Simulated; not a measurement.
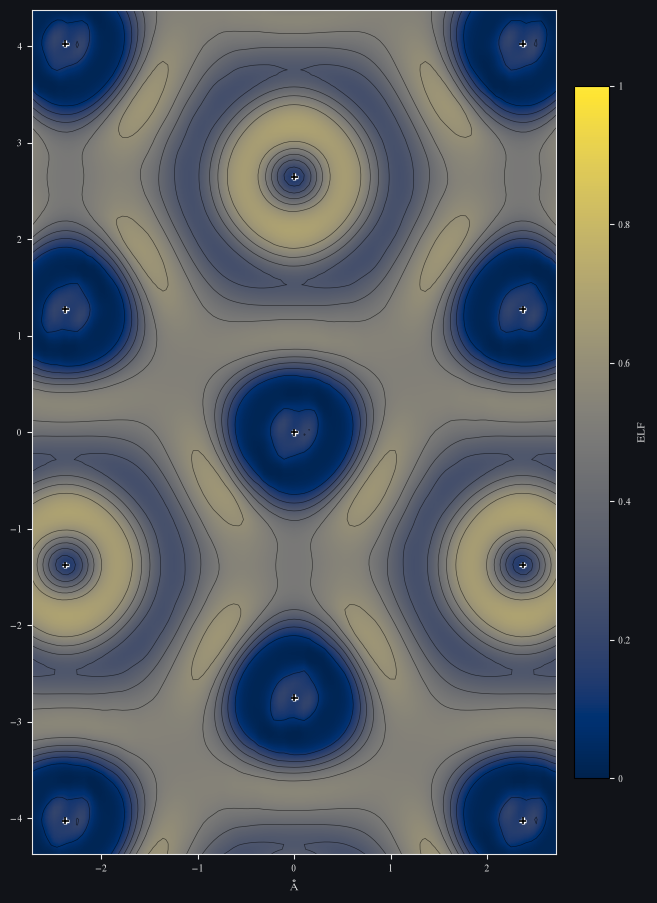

The ELF on a plane through atoms (crosses mark nuclei in the plane).

The calculation used DFT PBE, scalar-relativistic, plane waves, PAW.

Candidates:
A. CsGeBr3, a = 8.03 Å, b = 8.03 Å, c = 10.29 Å, α = 90.00°, β = 90.00°, γ = 120.00°. Space group R3m; a cell that goes back to a database of computed crystals (as listed there, or changed since), not necessarily the ambient phase.
B. Al2Ru, a = 4.74 Å, b = 8.05 Å, c = 8.84 Å, α = 90.00°, β = 90.00°, γ = 90.00°. Space group Fddd; a cell that goes back to a database of computed crystals (as listed there, or changed since), not necessarily the ambient phase; computed without spin polarisation.

Q: Which candidate gave the map?

A: Candidate B: Al2Ru on the (001) plane of the conventional cell, which holds Al and Ru. Al–Ru (2.65 Å): the ELF is about 0.40 at the midpoint. Al–Al (2.69 Å): the ELF reaches about 0.55 near the midpoint.

Timing: of two timed runs behind this (PBE cell relaxation; inputs of 5 to 6 atoms), the shorter took 11 s of wall time and the longer 47 s, on 2 to 4 threads of Arm Neoverse V1 or Arm Neoverse V2. The hosts were shared, and the program was a development build.
